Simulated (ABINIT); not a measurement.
**Single-point calculation, with input and output: PtTe**

System: PtTe (R-3m, 4 atoms in the cell).
Method: Kohn-Sham DFT of a periodic cell, PBE, JTH PAW PBE v2.0, no spin polarisation (ABINIT 10.8.3).

The structure derives from an entry of the Crystallography Open Database.

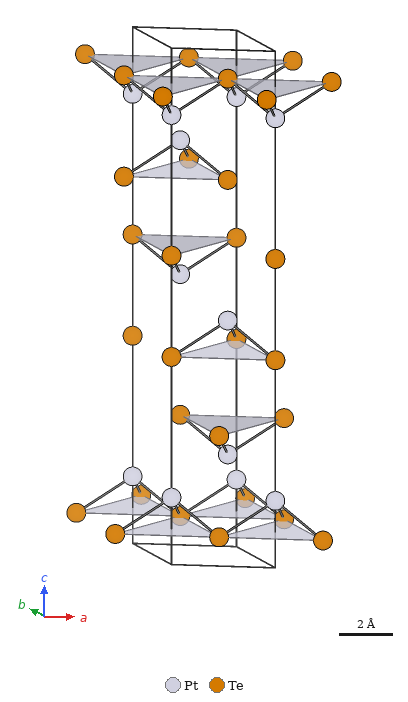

Figure 1. The structure (polyhedral view of the cell 3 times as large as that of the calculation, set on its symmetry axes, seen slightly off an axis; polyhedra are completed across the faces of the cell).

## Results in brief

| quantity | value |
| --- | --- |
| outcome | converged |
| space group (tolerance 0.01 Å) | R-3m (166) |
| electrons treated | 32 |
| free energy | −1924.4791 eV |
| Fermi energy | −2.142 eV |
| gap on the k-point mesh | none (metallic) |
| pressure | 6.69 GPa |
| largest force (length of the vector) | 0.584 eV/Å |
| hardware | 1 thread of Arm Neoverse V1, 24 GiB of memory available, shared host |
| wall time | 31 s |
| peak memory | 0.24 GiB |

## Remarks

Spin–orbit coupling is left out, which matters for Pt. The k-point mesh may be coarse for a cell of this size, so the results may not be converged.

## Input file
```
# Pseudopotentials
pp_dirpath "./"
pseudos "Pt.GGA_PBE-JTH.xml, Te.GGA_PBE-JTH.xml"

# Structure
acell 7.0430703122 7.0430703122 7.0430703122 Angstrom
rprim
     0.2813497578     0.1624373584     0.9457570610
    -0.2813497578     0.1624373584     0.9457570610
     0.0000000000    -0.3248747168     0.9457570610
ntypat 2
znucl 78 52
natom 4
typat 1 1 2 2
xred
     0.1296666667     0.1296666667     0.1296666667
     0.8703333333     0.8703333333     0.8703333333
     0.4020000000     0.4020000000     0.4020000000
     0.5980000000     0.5980000000     0.5980000000

# Plane-wave basis
ecut 435.382180 eV
pawecutdg 32.0

# k points
kptopt 1
ngkpt 3 3 3
nshiftk 1
shiftk 0.0 0.0 0.0

# Exchange and correlation
ixc 11

# Bands and occupations
nband 20
occopt 3
tsmear 0.00183747

# SCF cycle
nstep 100
tolvrs 1.0e-9

# Output
iomode 3
prtwf 0
prtden 0
prteig 0
prtebands 0
enunit 1
```

Launched with:
```bash
abinit run.abi > log 2>&1
```

## The program's output
```
.Version 10.8.3 of ABINIT
 Symmetries : space group R-3 m (#166); Bravais hR (rhombohedral)
================================================================================
 Values of the parameters that define the memory need of the present run
     intxc =       0    ionmov =       0      iscf =      17    lmnmax =      18
     lnmax =       6     mgfft =      48  mpssoang =       3    mqgrid =    3001
     natom =       4  nloc_mem =       2    nspden =       1   nspinor =       1
    nsppol =       1      nsym =      12    n1xccc =       1    ntypat =       2
    occopt =       3   xclevel =       2
       mpw =        1873          nfft =      110592          nkpt =           6
 PAW method is used; the additional fine FFT grid is defined by:
   mgfftf=        72    nfftf =    373248
================================================================================
================================================================================

--------------------------------------------------------------------------------
------------- Echo of variables that govern the present computation ------------
--------------------------------------------------------------------------------
 -outvars: echo values of preprocessed input variables --------
            acell      1.3309473976E+01  1.3309473976E+01  1.3309473976E+01 Bohr
              amu      1.95080000E+02  1.27600000E+02
             ecut      1.60000000E+01 Hartree
           enunit           1
              ixc          11
         kptrlatt        3    0    0      0    3    0      0    0    3
          kptrlen      2.24677037E+01
            natom           4
            nband          20
            ngfft          48      48      48
          ngfftdg          72      72      72
             nkpt           6
            nstep         100
             nsym          12
           ntypat           2
           occopt           3
        pawecutdg      3.20000000E+01 Hartree
         pawxcdev           0
           prtden           0
        prtebands           0
           prteig           0
            prtwf           0
            rprim      2.8134975780E-01  1.6243735840E-01  9.4575706100E-01
                      -2.8134975780E-01  1.6243735840E-01  9.4575706100E-01
                       0.0000000000E+00 -3.2487471680E-01  9.4575706100E-01
          spgroup         166
           tolvrs      1.00000000E-09
           tsmear      1.83747000E-03 Hartree
            typat      1  1  2  2
           useylm           1
           xangst     -8.8793205766E-18 -2.6331134342E-19  2.5911420240E+00
                       3.5136067622E-17  9.2316211604E-17  1.7391958413E+01
                       3.0111302772E-17 -1.7143181629E-16  8.0332063755E+00
                      -2.2609375045E-17  5.3930871637E-17  1.1949894061E+01
            xcart     -1.6779484074E-17 -4.9758632492E-19  4.8965487786E+00
                       6.6397544948E-17  1.7445235691E-16  3.2866038193E+01
                       5.6902115534E-17 -3.2395918205E-16  1.5180559963E+01
                      -4.2725526713E-17  1.0191457713E-16  2.2582027009E+01
             xred      1.2966666670E-01  1.2966666670E-01  1.2966666670E-01
                       8.7033333330E-01  8.7033333330E-01  8.7033333330E-01
                       4.0200000000E-01  4.0200000000E-01  4.0200000000E-01
                       5.9800000000E-01  5.9800000000E-01  5.9800000000E-01
            znucl       78.00000   52.00000

================================================================================

 chkinp: Checking input parameters for consistency.

================================================================================
== DATASET  1 ==================================================================

--- !DatasetInfo
iteration_state: {dtset: 1, }
dimensions: {natom: 4, nkpt: 6, mband: 20, nsppol: 1, nspinor: 1, nspden: 1, mpw: 1873, }
cutoff_energies: {ecut:  16.0, pawecutdg:  32.0, }
electrons: {nelect:   3.20000000E+01, charge:   0.00000000E+00, occopt:   3.00000000E+00, tsmear:   1.83747000E-03, }
meta: {optdriver: 0, ionmov: 0, optcell: 0, iscf: 17, paral_kgb: 0, }
...

 Exchange-correlation functional for the present dataset will be:
  GGA: Perdew-Burke-Ernzerhof functional - ixc=11
  J.P.Perdew, K.Burke, M.Ernzerhof, PRL 77, 3865 (1996)

 Real(R)+Recip(G) space primitive vectors, cartesian coordinates (Bohr,Bohr^-1):
 R(1)=  3.7446173  2.1619558 12.5875290  G(1)=  0.1335250  0.0770907  0.0264812
 R(2)= -3.7446173  2.1619558 12.5875290  G(2)= -0.1335250  0.0770907  0.0264812
 R(3)=  0.0000000 -4.3239116 12.5875290  G(3)=  0.0000000 -0.1541814  0.0264812
 Unit cell volume ucvol=  6.1142893E+02 bohr^3
 Angles (23,13,12)=  3.26815580E+01  3.26815580E+01  3.26815580E+01 degrees

 Coarse grid specifications (used for wave-functions):

 getcut: wavevector=  0.0000  0.0000  0.0000  ngfft=  48  48  48
         ecut(hartree)=     16.000   => boxcut(ratio)=   2.00321

 Fine grid specifications (used for densities):

 getcut: wavevector=  0.0000  0.0000  0.0000  ngfft=  72  72  72
         ecut(hartree)=     32.000   => boxcut(ratio)=   2.12473

--- Pseudopotential description ------------------------------------------------
- pspini: atom type   1  psp file is ./Pt.GGA_PBE-JTH.xml
 Pseudopotential format is: paw10
 basis_size (lnmax)=  6 (lmn_size= 18), orbitals=   0   0   1   1   2   2
 Spheres core radius: rc_sph= 2.51621648
 Shapefunction is SIN type: shapef(r)=[sin(pi*r/rshp)/(pi*r/rshp)]**2
 Radius for shape functions =  2.25451594
 Compensation charge density is not taken into account in XC energy/potential

- pspini: atom type   2  psp file is ./Te.GGA_PBE-JTH.xml
 Pseudopotential format is: paw10
 basis_size (lnmax)=  4 (lmn_size=  8), orbitals=   0   0   1   1
 Spheres core radius: rc_sph= 2.31107438
 Shapefunction is SIN type: shapef(r)=[sin(pi*r/rshp)/(pi*r/rshp)]**2
 Radius for shape functions =  2.10488624
 Compensation charge density is not taken into account in XC energy/potential

   9.09165801E+03                                ecore*ucvol(ha*bohr**3)
--------------------------------------------------------------------------------

================================================================================

--- !BeginCycle
iteration_state: {dtset: 1, }
solver: {iscf: 17, nstep: 100, nline: 4, wfoptalg: 10, }
tolerances: {tolvrs: 1.00E-09, }
...

     iter   Etot(hartree)      deltaE(h)  residm     nres2
 ETOT  1  -70.570014132679    -7.057E+01 6.276E-02 3.956E+01
 ETOT  2  -70.797616037516    -2.276E-01 7.979E-03 3.046E+01
 ETOT  3  -70.711450658902     8.617E-02 2.726E-03 2.962E+00
 ETOT  4  -70.723117249837    -1.167E-02 1.003E-03 5.812E-01
 ETOT  5  -70.723241971374    -1.247E-04 1.020E-03 2.945E-02
 ETOT  6  -70.723305763263    -6.379E-05 2.173E-04 8.775E-03
 ETOT  7  -70.723302324255     3.439E-06 3.209E-04 2.595E-03
 ETOT  8  -70.723302497406    -1.732E-07 8.729E-05 1.687E-04
 ETOT  9  -70.723303031328    -5.339E-07 1.313E-04 5.606E-05
 ETOT 10  -70.723303123327    -9.200E-08 3.526E-05 2.882E-05
 ETOT 11  -70.723303157730    -3.440E-08 5.276E-05 2.115E-05
 ETOT 12  -70.723303133649     2.408E-08 1.402E-05 6.586E-07
 ETOT 13  -70.723303136799    -3.150E-09 2.103E-05 2.424E-07
 ETOT 14  -70.723303136636     1.632E-10 5.561E-06 6.212E-08
 ETOT 15  -70.723303136760    -1.240E-10 8.367E-06 5.021E-09
 ETOT 16  -70.723303136765    -4.931E-12 2.209E-06 2.361E-09
 ETOT 17  -70.723303136764     7.105E-13 3.331E-06 2.958E-10

 At SCF step   17       nres2   =  2.96E-10 < tolvrs=  1.00E-09 =>converged.

 Cartesian components of stress tensor (hartree/bohr^3)
  sigma(1 1)= -2.43785037E-04  sigma(3 2)=  0.00000000E+00
  sigma(2 2)= -2.43785037E-04  sigma(3 1)=  0.00000000E+00
  sigma(3 3)= -1.94188109E-04  sigma(2 1)=  0.00000000E+00

--- !ResultsGS
iteration_state: {dtset: 1, }
comment   : Summary of ground state results
lattice_vectors:
- [  3.7446173,   2.1619558,  12.5875290, ]
- [ -3.7446173,   2.1619558,  12.5875290, ]
- [  0.0000000,  -4.3239116,  12.5875290, ]
lattice_lengths: [  13.30947,   13.30947,   13.30947, ]
lattice_angles: [ 32.682,  32.682,  32.682, ] # degrees, (23, 13, 12)
lattice_volume:   6.1142893E+02
convergence: {deltae:  7.105E-13, res2:  2.958E-10, residm:  3.331E-06, diffor: null, }
etotal    :  -7.07233031E+01
entropy   :   0.00000000E+00
fermie    :  -7.87178321E-02
cartesian_stress_tensor: # hartree/bohr^3
- [ -2.43785037E-04,   0.00000000E+00,   0.00000000E+00, ]
- [  0.00000000E+00,  -2.43785037E-04,   0.00000000E+00, ]
- [  0.00000000E+00,   0.00000000E+00,  -1.94188109E-04, ]
pressure_GPa:   6.6860E+00
xred      :
- [  1.2967E-01,   1.2967E-01,   1.2967E-01, Pt]
- [  8.7033E-01,   8.7033E-01,   8.7033E-01, Pt]
- [  4.0200E-01,   4.0200E-01,   4.0200E-01, Te]
- [  5.9800E-01,   5.9800E-01,   5.9800E-01, Te]
cartesian_forces: # hartree/bohr
- [  2.36455795E-19,  -3.41294896E-19,   5.22829081E-03, ]
- [ -2.36455795E-19,   3.41294896E-19,  -5.22829081E-03, ]
- [  1.12514095E-18,  -1.13378902E-18,  -1.13573311E-02, ]
- [ -1.12514095E-18,   1.13378902E-18,   1.13573311E-02, ]
force_length_stats: {min:   5.22829081E-03, max:   1.13573311E-02, mean:   8.29281096E-03, }
...

 Integrated electronic density in atomic spheres:
 ------------------------------------------------
 Atom  Sphere_radius  Integrated_density
    1        2.51622          8.71347867
    2        2.51622          8.71347867
    3        2.31107          3.09777541
    4        2.31107          3.09777541

================================================================================

 ----iterations are completed or convergence reached----

 Mean square residual over all n,k,spin=   28.974E-09; max=  33.312E-07
 reduced coordinates (array xred) for    4 atoms
       0.129666666700      0.129666666700      0.129666666700
       0.870333333300      0.870333333300      0.870333333300
       0.402000000000      0.402000000000      0.402000000000
       0.598000000000      0.598000000000      0.598000000000
 rms dE/dt=  1.1129E-01; max dE/dt=  1.4296E-01; dE/dt below (all hartree)
    1      -0.065811262136     -0.065811262136     -0.065811262136
    2       0.065811262136      0.065811262136      0.065811262136
    3       0.142960734513      0.142960734513      0.142960734513
    4      -0.142960734513     -0.142960734513     -0.142960734513

 cartesian coordinates (angstrom) at end:
    1     -0.00000000000000    -0.00000000000000     2.59114202395144
    2      0.00000000000000     0.00000000000000    17.39195841269643
    3      0.00000000000000    -0.00000000000000     8.03320637553245
    4     -0.00000000000000     0.00000000000000    11.94989406111543

 cartesian forces (hartree/bohr) at end:
    1      0.00000000000000    -0.00000000000000     0.00522829080954
    2     -0.00000000000000     0.00000000000000    -0.00522829080954
    3      0.00000000000000    -0.00000000000000    -0.01135733110287
    4     -0.00000000000000     0.00000000000000     0.01135733110287
 frms,max,avg= 5.1043118E-03 1.1357331E-02   0.000E+00  0.000E+00  0.000E+00 h/b

 cartesian forces (eV/Angstrom) at end:
    1      0.00000000000000    -0.00000000000000     0.26884952297612
    2     -0.00000000000000     0.00000000000000    -0.26884952297612
    3      0.00000000000000    -0.00000000000000    -0.58401744671899
    4     -0.00000000000000     0.00000000000000     0.58401744671899
 frms,max,avg= 2.6247427E-01 5.8401745E-01   0.000E+00  0.000E+00  0.000E+00 e/A
 length scales= 13.309473975570 13.309473975570 13.309473975570 bohr
              =  7.043070312200  7.043070312200  7.043070312200 angstroms
 Fermi (or HOMO) energy (eV) =  -2.14202   Average Vxc (eV)= -10.58655
 Eigenvalues (   eV  ) for nkpt=   6  k points:
 kpt#   1, nband= 20, wtk=  0.03704, kpt=  0.0000  0.0000  0.0000 (reduced coord)
 -15.33305  -13.80505   -8.74721   -7.39250   -7.39250   -6.72635   -6.72635   -6.26610
  -4.95115   -4.95115   -3.85908   -3.85908   -3.61431   -1.26216   -1.26216   -1.11162
  -0.63436    0.92745    0.92745    2.72199
 prteigrs : prtvol=0 or 1, do not print more k-points.

--- !EnergyTerms
iteration_state     : {dtset: 1, }
comment             : Components of total free energy in Hartree
kinetic             :  2.06059696833294E+01
hartree             :  1.70544207819885E+01
xc                  : -1.38750435769347E+01
Ewald energy        : -6.33019978850294E+01
psp_core            :  1.48695255060389E+01
local_psp           : -4.91491225279763E+01
PAW spherical_terms :  3.07339161748486E+00
internal            : -7.07228564010988E+01
'-kT*entropy'       : -4.50694693085588E-04
total_energy        : -7.07233070957919E+01
total_energy_eV     : -1.92447922597672E+03
...

--- !EnergyTermsDC
iteration_state     : {dtset: 1, }
comment             : '"Double-counting" decomposition of free energy'
band_energy         : -7.55080315895943E+00
Ewald energy        : -6.33019978850294E+01
psp_core            :  1.48695255060389E+01
xc_dc               : -1.82351197207423E+01
PAW spherical_terms :  3.49554281662112E+00
internal            : -7.07228524420710E+01
'-kT*entropy'       : -4.50694693085588E-04
total_energy_dc     : -7.07233031367641E+01
total_energy_dc_eV  : -1.92447911824609E+03
...

--- !EnergyTermsWithPAWCore
iteration_state     : {dtset: 1, }
comment             : 'Components of total free energy, including PAW core contributions'
Total energy        : -5.04167101442858E+04
Total energy DC     : -5.04167101403268E+04
Total energy (eV)   : -1.37190857298783E+06
Total energy DC (eV): -1.37190857288010E+06
...

 Cartesian components of stress tensor (hartree/bohr^3)
  sigma(1 1)= -2.43785037E-04  sigma(3 2)=  0.00000000E+00
  sigma(2 2)= -2.43785037E-04  sigma(3 1)=  0.00000000E+00
  sigma(3 3)= -1.94188109E-04  sigma(2 1)=  0.00000000E+00

-Cartesian components of stress tensor (GPa)         [Pressure=  6.6860E+00 GPa]
- sigma(1 1)= -7.17240343E+00  sigma(3 2)=  0.00000000E+00
- sigma(2 2)= -7.17240341E+00  sigma(3 1)=  0.00000000E+00
- sigma(3 3)= -5.71321140E+00  sigma(2 1)=  0.00000000E+00

== END DATASET(S) ==============================================================
================================================================================

 -outvars: echo values of variables after computation  --------
            acell      1.3309473976E+01  1.3309473976E+01  1.3309473976E+01 Bohr
           etotal     -7.0723303137E+01
            fcart      2.3645579486E-19 -3.4129489622E-19  5.2282908095E-03
                      -2.3645579486E-19  3.4129489622E-19 -5.2282908095E-03
                       1.1251409510E-18 -1.1337890186E-18 -1.1357331103E-02
                      -1.1251409510E-18  1.1337890186E-18  1.1357331103E-02
            rprim      2.8134975780E-01  1.6243735840E-01  9.4575706100E-01
                      -2.8134975780E-01  1.6243735840E-01  9.4575706100E-01
                       0.0000000000E+00 -3.2487471680E-01  9.4575706100E-01
           strten     -2.4378503738E-04 -2.4378503670E-04 -1.9418810860E-04
                       0.0000000000E+00  0.0000000000E+00  0.0000000000E+00
           xangst     -8.8793205766E-18 -2.6331134342E-19  2.5911420240E+00
                       3.5136067622E-17  9.2316211604E-17  1.7391958413E+01
                       3.0111302772E-17 -1.7143181629E-16  8.0332063755E+00
                      -2.2609375045E-17  5.3930871637E-17  1.1949894061E+01
             xred      1.2966666670E-01  1.2966666670E-01  1.2966666670E-01
                       8.7033333330E-01  8.7033333330E-01  8.7033333330E-01
                       4.0200000000E-01  4.0200000000E-01  4.0200000000E-01
                       5.9800000000E-01  5.9800000000E-01  5.9800000000E-01
 Calculation completed.
```

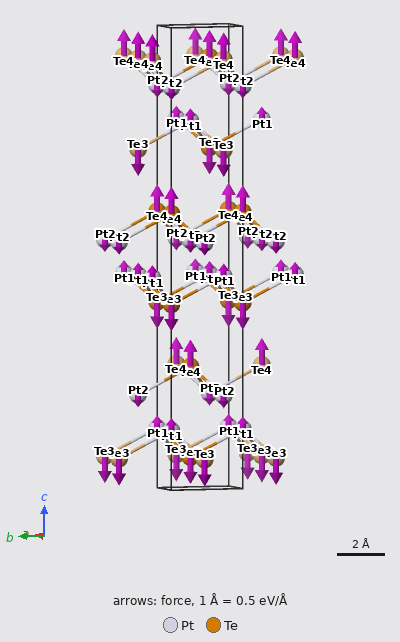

Figure 2. Forces on the atoms as pink arrows (ball-and-stick view of the cell 3 times as large as that of the calculation, set on its symmetry axes, seen at an oblique angle; neighbours outside the cell are drawn fainter; atoms are numbered from 1 in the order of the input). The largest act on Te3, Te4 (0.58 eV/Å); Pt1, Pt2 (0.27 eV/Å). 
